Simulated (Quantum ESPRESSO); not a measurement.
# Energy of Li$_{2}$O along an even scaling of the cell

System: Li$_{2}$O (3 atoms in the cell).
Method: Kohn-Sham DFT of a periodic cell, PBE, SSSP 1.3 efficiency PBE, no spin polarisation (Quantum ESPRESSO 7.5).

The 7 runs differ only in the geometry, by an even scaling of the cell at fixed fractional positions. The structure derives from a Materials Project entry.

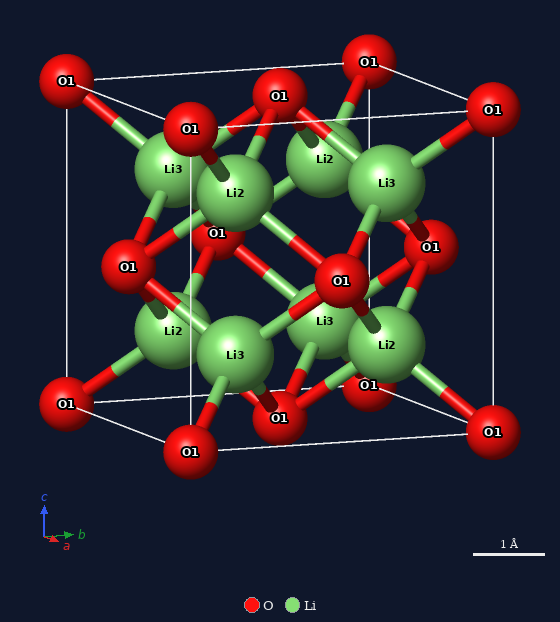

Figure 1. The structure of run 4 (ball-and-stick view of the cell 4 times as large as that of the calculation, set on its symmetry axes, seen slightly off an axis; atoms are numbered from 1 in the order of the input).

### Input of run 4
```
&CONTROL
  calculation = 'scf'
  prefix = 'pwscf'
  outdir = './tmp'
  pseudo_dir = './pseudo'
  tprnfor = .true.
  tstress = .true.
  disk_io = 'nowf'
/
&SYSTEM
  ibrav = 0
  nat = 3
  ntyp = 2
  ecutwfc = 55
  ecutrho = 440
  nbnd = 12
  occupations = 'smearing'
  smearing = 'fd'
  degauss = 0.00367493
/
&ELECTRONS
  conv_thr = 6d-10
  electron_maxstep = 120
  mixing_beta = 0.5
/
ATOMIC_SPECIES
O     15.9990 O.pbe-n-kjpaw_psl.0.1.UPF
Li     6.9400 li_pbe_v1.4.uspp.F.UPF
CELL_PARAMETERS angstrom
   0.0000000000    2.3268543819    2.3268543819
   2.3268543819    0.0000000000    2.3268543819
   2.3268543819    2.3268543819    0.0000000000
ATOMIC_POSITIONS crystal
O      0.0000000000    0.0000000000    0.0000000000
Li     0.2500000000    0.2500000000    0.2500000000
Li     0.7500000000    0.7500000000    0.7500000000
K_POINTS automatic
10 10 10 0 0 0
```

Command:
```bash
OMP_NUM_THREADS=1 pw.x -in pw.in > pw.out
```

Lattice vectors (Å) and fractional positions of run 4:
```
   0.000000    2.326854    2.326854
   2.326854    0.000000    2.326854
   2.326854    2.326854    0.000000
O   0.000000  0.000000  0.000000
Li  0.250000  0.250000  0.250000
Li  0.750000  0.750000  0.750000
```

Run 5 differs from it as follows:
```diff
-   0.0000000000    2.3268543819    2.3268543819
-   2.3268543819    0.0000000000    2.3268543819
-   2.3268543819    2.3268543819    0.0000000000
+   0.0000000000    2.3422644627    2.3422644627
+   2.3422644627    0.0000000000    2.3422644627
+   2.3422644627    2.3422644627    0.0000000000
```

### Results, with one run withheld

| run | volume per atom (Å³) | free energy per atom, from the lowest run given (meV) | pressure (GPa) | gap on the mesh (eV) |
| --- | --- | --- | --- | --- |
| 1 | 7.895 | 3.99 | 3.63 | 5.06 |
| 2 | 8.063 | 1.05 | 1.73 | 5.02 |
| 3 | 8.231 | 0.00 | 0.02 | 4.98 |
| 4 | 8.399 | 0.66 | −1.53 | 4.94 |
| 5 | 8.567 | ? | ? | ? |
| 6 | 8.735 | 6.47 | −4.20 | 4.82 |
| 7 | 8.903 | 11.36 | −5.35 | 4.69 |

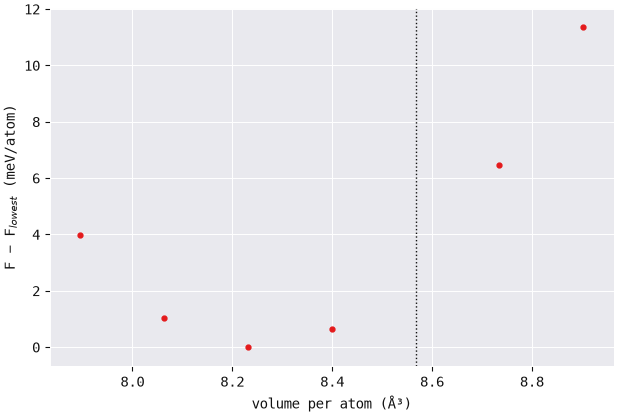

Figure 2. Free energy per atom of the runs given; the dotted line marks run 5.

Estimate the energy of run 5 from the others.

A cubic polynomial in V^(−2/3) (the Birch–Murnaghan form), fitted to the 6 runs given, misses them by under 0.01 meV per atom. With x = V^(−2/3) − 0.24280 Å⁻², it reads F = 0.35091 − 331.47 x + 76565 x² − 29222 x³ (meV per atom). At run 5 it gives 2.86 meV per atom, and the run itself gives 2.86. The slope of the fit gives a pressure −dF/dV of −2.80 GPa there, and the run prints −2.93 GPa. The two needn't agree exactly: the fit is approximate, and the printed stress carries an error of its own. The fit has its minimum at 8.248 Å³ per atom, where V d²F/dV² gives 79.1 GPa: the bulk modulus at this level, since symmetry fixes the shape and the positions. The gap on the mesh goes, without turning, from 5.06 eV in run 1 to 4.69 eV in run 7; run 5 has 4.90 eV. These are gaps of this functional on this mesh, which can miss the band edges; they aren't the measured gap.

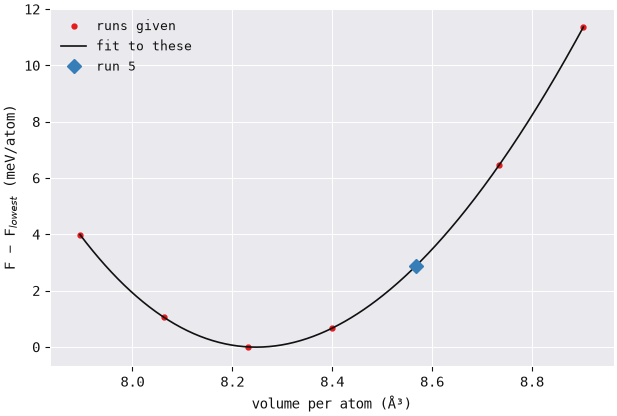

Figure 3. The fit and the withheld run.

### Some lines of the output (run 5)
```
[...]
     number of k points=    47  Fermi-Dirac smearing, width (Ry)=  0.0037
     total energy              =     -70.87980067 Ry
     total energy              =     -70.87007106 Ry
     total energy              =     -70.87218710 Ry
     total energy              =     -70.87291526 Ry
     total energy              =     -70.87294381 Ry
     total energy              =     -70.87295122 Ry
     total energy              =     -70.87295167 Ry
     total energy              =     -70.87295170 Ry
     the Fermi energy is     3.6456 ev
!    total energy              =     -70.87295170 Ry
     The total energy is F=E-TS. E is the sum of the following terms:
     Computing stress (Cartesian axis) and pressure
          total   stress  (Ry/bohr**3)                   (kbar)     P=      -29.31
```

Time and hardware: 7 timed runs behind this (PBE single point; inputs of 3 atoms) took 12 to 14 s of wall time each (median 13 s), on one thread of Arm Neoverse V1. The hosts were shared with other jobs.
